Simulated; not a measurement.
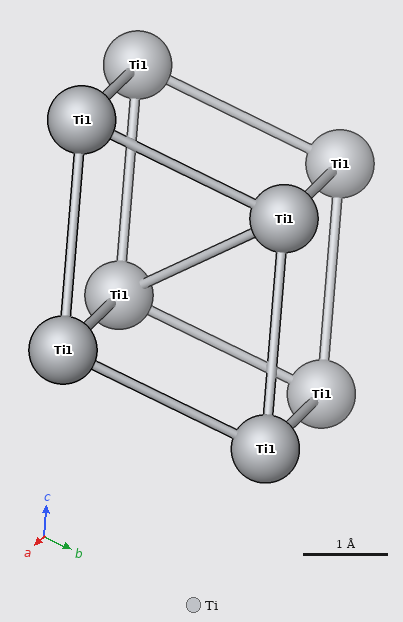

Figure 1. The structure (ball-and-stick view of the cell of the calculation, seen slightly off an axis; atoms are numbered from 1 in the order of the input).

## What a change does: single-point calculation on Ti

System: Ti (1 atom in the cell).
Method of run 1: DFT, PBE, dispersion d3bj, plane waves, PAW, no spin polarisation.

The structure derives from an entry of the Crystallography Open Database. Text and figures count atoms from 1; the logs count them from 0 in places.

## Input, run 1
```yaml
crystal:
  lattice:
    - [-1.599788079, 1.599788079, 1.599788079]
    - [1.599788079, -1.599788079, 1.599788079]
    - [1.599788079, 1.599788079, -1.599788079]
  atoms:
    - { symbol: Ti, position: [0.0, 0.0, 0.0] }
basis:
  ecutwfc: 420
kpoints:
  mp_grid: { grid: [20, 20, 20] }
hamiltonian:
  xc: pbe
  dispersion: d3bj
scf:
  occupations: { method: fermi_dirac, width: 0.15 }
output:
  forces: true
  eigenvalues: true
  stress: true
```

Command:
```bash
dft run input.yaml --threads 1 --pin off --max-ram 3072MiB --backend cpu --events-out ev --progress --plain --runs-dir out
```

Hardware: 1 thread of Intel Xeon @ 2.50GHz (Skylake/Cascade Lake), 64 GiB of memory available, shared host.

## Output, shortened to warnings, some set-up lines, iterations and results (run 1)
```
Basis set: ecut = 420 eV, 321 PW (Γ), exchange–correlation on 40×40×40 points (8 copies of the dense FFT grid, shifted against one another)
Symmetry: 48 space group operations
k-points: 256 of 8000
Initial density: superposition of atomic densities (neutral atoms: chi_scale 0, normalization atom), corrected by the library's trained network
[...]
SCF iter   1: F=—  HF=-2500.259033 eV  |F-HF|=—  |Δ(HF+E_count)|=         —  Δρ=2.30e-3  dr2=7.10e-4  ethr=1.77e-3  ⟨swp⟩=4.4  Hψ=13234  notcnv=0
SCF iter   2: F=—  HF=-2500.258809 eV  |F-HF|=—  |Δ(HF+E_count)|=   2.24e-4  Δρ=1.10e-3  dr2=8.34e-5  ethr=5.92e-6  ⟨swp⟩=2.0  Hψ=6021  notcnv=0
SCF iter   3: F=—  HF=-2500.258804 eV  |F-HF|=—  |Δ(HF+E_count)|=   5.01e-6  Δρ=4.91e-4  dr2=9.58e-6  ethr=6.95e-7  ⟨swp⟩=2.2  Hψ=4019  notcnv=0
SCF iter   4: F=—  HF=-2500.258820 eV  |F-HF|=—  |Δ(HF+E_count)|=   1.64e-5  Δρ=8.28e-5  dr2=3.72e-7  ethr=7.98e-8  ⟨swp⟩=2.2  Hψ=3259  notcnv=0
SCF iter   5: F=-2500.258821 eV  HF=-2500.258821 eV  |F-HF|=2.65e-9  |Δ(HF+E_count)|=   4.88e-7  Δρ=5.07e-6  dr2=8.55e-10  ethr=3.10e-9  ⟨swp⟩=2.0  Hψ=3121  notcnv=0
SCF iter   6: F=-2500.258821 eV  HF=-2500.258821 eV  |F-HF|=1.32e-11  |Δ(HF+E_count)|=   2.80e-9  Δρ=5.49e-7  dr2=4.36e-11  ethr=7.12e-12  ⟨swp⟩=1.0  Hψ=7576  notcnv=0
SCF 1 converged in 6 iterations: F = -2500.258821 eV  dr2 = 4.36e-11
SCF converged after 6 iterations
Free energy (F): -2500.258821 eV
Harris-Foulkes:  -2500.258821 eV  (|F-HF|=1.32e-11)
Internal energy: -2500.102267 eV  (E = F + TS)
E sigma→0 (E₀):  -2500.180544 eV
Entropy (-TS):   -0.156554 eV (-156.554 meV/atom)
Fermi energy:    14.067043 eV
--- Per-component energies (eV) ---
  E_band       = -144.445482
  E_kinetic    = 274.337304
  E_local      = -781.193803  (includes V_loc(G=0)·N_el)
  E_nonlocal   = 8.601713
  E_hartree    = 324.011948
  E_xc         = -97.923124
  E_vxc        = -122.562197  (∫ρ·V_xc dr)
  E_paw        = -1048.058440  (= ΣΔE_a)
  E_vpaw       = -171.652717  (= ΣTr[D̂ρ^β])
  E_aug_tail   = 0.000122  (compensation charges beyond the density's cutoff)
  E_ewald      = -1179.238799
  E_disp       = -0.639187  (pairwise vdW)
  E_smearing   = -0.156554  (= −TS)
  E_closure    = 0.000000  (closes the sum)
  Σ components = -2500.258821   (vs F -2500.258821, Δ=0.00e0)
--- Forces (eV/Å), atoms counted from 1 ---
  atom   1  Ti    -0.00000000    -0.00000000    -0.00000000
  max |Σ_I F_I| component: 1.54e-32 eV/Å
--- Stress (GPa, compression-positive) ---
        0.469139       0.000000       0.000000
        0.000000       0.469139      -0.000000
        0.000000      -0.000000       0.469139
  P = ⅓ Tr σ = 0.4691 GPa (4.691 kbar)
```

For run 2 the input was changed thus:
```diff
-    - [-1.599788079, 1.599788079, 1.599788079]
-    - [1.599788079, -1.599788079, 1.599788079]
-    - [1.599788079, 1.599788079, -1.599788079]
+    - [-1.6435433087, 1.6435433087, 1.6435433087]
+    - [1.6435433087, -1.6435433087, 1.6435433087]
+    - [1.6435433087, 1.6435433087, -1.6435433087]
-  dispersion: d3bj
```

Predict how the results change.

The total energies belong to different models, so their difference says nothing on which is more stable or more accurate. The pressure goes from 0.47 to −1.99 GPa. The volume per atom goes from 16.38 to 17.76 Å³. The number of SCF iterations is the same. The plane waves at Γ go from 321 to 369.

## Output, shortened to warnings, some set-up lines, iterations and results (run 2)
```
Basis set: ecut = 420 eV, 369 PW (Γ), exchange–correlation on 40×40×40 points (8 copies of the dense FFT grid, shifted against one another)
Symmetry: 48 space group operations
k-points: 256 of 8000
Initial density: superposition of atomic densities (neutral atoms: chi_scale 0, normalization atom), corrected by the library's trained network
[...]
SCF iter   1: F=—  HF=-2499.639371 eV  |F-HF|=—  |Δ(HF+E_count)|=         —  Δρ=2.53e-3  dr2=1.14e-3  ethr=1.77e-3  ⟨swp⟩=4.4  Hψ=13398  notcnv=0
SCF iter   2: F=—  HF=-2499.639038 eV  |F-HF|=—  |Δ(HF+E_count)|=   3.32e-4  Δρ=1.29e-3  dr2=1.71e-4  ethr=9.53e-6  ⟨swp⟩=2.0  Hψ=5969  notcnv=0
SCF iter   3: F=—  HF=-2499.639002 eV  |F-HF|=—  |Δ(HF+E_count)|=   3.61e-5  Δρ=4.92e-4  dr2=1.31e-5  ethr=1.43e-6  ⟨swp⟩=2.8  Hψ=4443  notcnv=0
SCF iter   4: F=—  HF=-2499.639025 eV  |F-HF|=—  |Δ(HF+E_count)|=   2.28e-5  Δρ=6.70e-5  dr2=3.88e-7  ethr=1.09e-7  ⟨swp⟩=2.7  Hψ=3994  notcnv=0
SCF iter   5: F=-2499.639026 eV  HF=-2499.639026 eV  |F-HF|=1.20e-8  |Δ(HF+E_count)|=   3.51e-7  Δρ=9.23e-6  dr2=1.70e-8  ethr=3.23e-9  ⟨swp⟩=2.2  Hψ=3375  notcnv=0
SCF iter   6: F=-2499.639026 eV  HF=-2499.639026 eV  |F-HF|=4.64e-10  |Δ(HF+E_count)|=   3.95e-9  Δρ=1.77e-6  dr2=6.55e-10  ethr=1.42e-10  ⟨swp⟩=1.9  Hψ=7946  notcnv=0
SCF 1 converged in 6 iterations: F = -2499.639026 eV  dr2 = 6.55e-10
SCF converged after 6 iterations
Free energy (F): -2499.639026 eV
Harris-Foulkes:  -2499.639026 eV  (|F-HF|=4.64e-10)
Internal energy: -2499.467041 eV  (E = F + TS)
E sigma→0 (E₀):  -2499.553033 eV
Entropy (-TS):   -0.171984 eV (-171.984 meV/atom)
Fermi energy:    12.792293 eV
--- Per-component energies (eV) ---
  E_band       = -160.983853
  E_kinetic    = 272.122296
  E_local      = -825.611454  (includes V_loc(G=0)·N_el)
  E_nonlocal   = 8.399457
  E_hartree    = 338.380929
  E_xc         = -97.216349
  E_vxc        = -121.600750  (∫ρ·V_xc dr)
  E_paw        = -1047.697528  (= ΣΔE_a)
  E_vpaw       = -171.056282  (= ΣTr[D̂ρ^β])
  E_aug_tail   = 0.000125  (compensation charges beyond the density's cutoff)
  E_ewald      = -1147.844516
  E_smearing   = -0.171984  (= −TS)
  E_closure    = 0.000000  (closes the sum)
  Σ components = -2499.639026   (vs F -2499.639026, Δ=0.00e0)
--- Forces (eV/Å), atoms counted from 1 ---
  atom   1  Ti    -0.00000000     0.00000000     0.00000000
  max |Σ_I F_I| component: 4.31e-32 eV/Å
--- Stress (GPa, compression-positive) ---
       -1.992656       0.000000       0.000000
        0.000000      -1.992656       0.000000
       -0.000000       0.000000      -1.992656
  P = ⅓ Tr σ = -1.9927 GPa (-19.927 kbar)
```

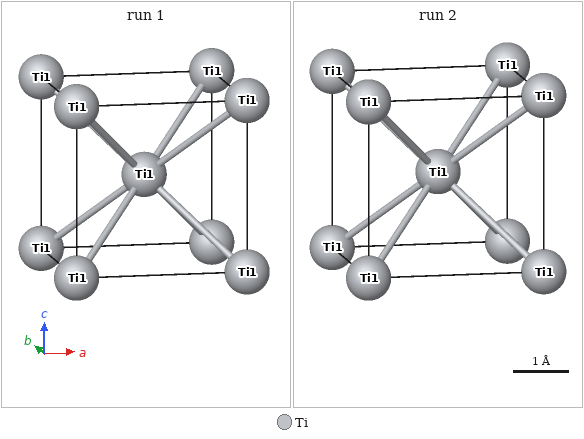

Figure 2. The two input geometries at one scale (ball-and-stick view of the cell 2 times as large as that of the calculation, set on its symmetry axes, seen slightly off an axis). No atom moves by more than 0.005 Å relative to the cell. Cell: a = b = c 3.200 → 3.287 Å (+2.7 %). Volume +8.4 %. Among the contacts that change: Ti1–Ti1 2.771 → 2.847 Å.

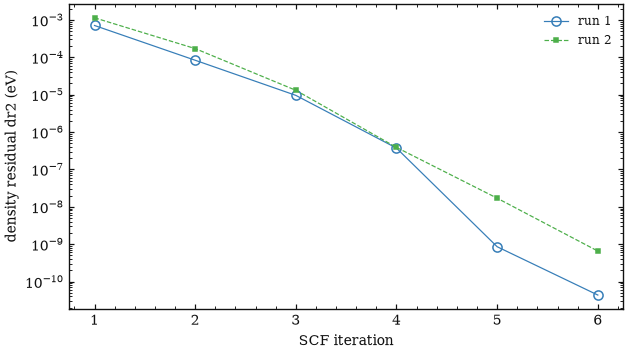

Figure 3. Convergence of the two runs: density residual dr2 against the SCF iteration. Run 1 takes 6 iterations in all, and run 2 takes 6.

## The two runs side by side

```csv
quantity,run 1,run 2
outcome,converged,converged
free energy per atom (eV),−2500.2588,−2499.6390
"energy per atom, smearing taken to zero (eV)",−2500.1805,−2499.5530
gap on the mesh (eV),0.00,0.00
pressure (GPa),0.47,−1.99
volume per atom (Å³),16.38,17.76
largest force (eV/Å),0.000,0.000
SCF iterations,6,6
irreducible k-points,256,256
plane waves at Γ,321,369
wall time (shared host),2.5 s,2.7 s
```

For both runs: Results are sensitive to the k-point mesh.
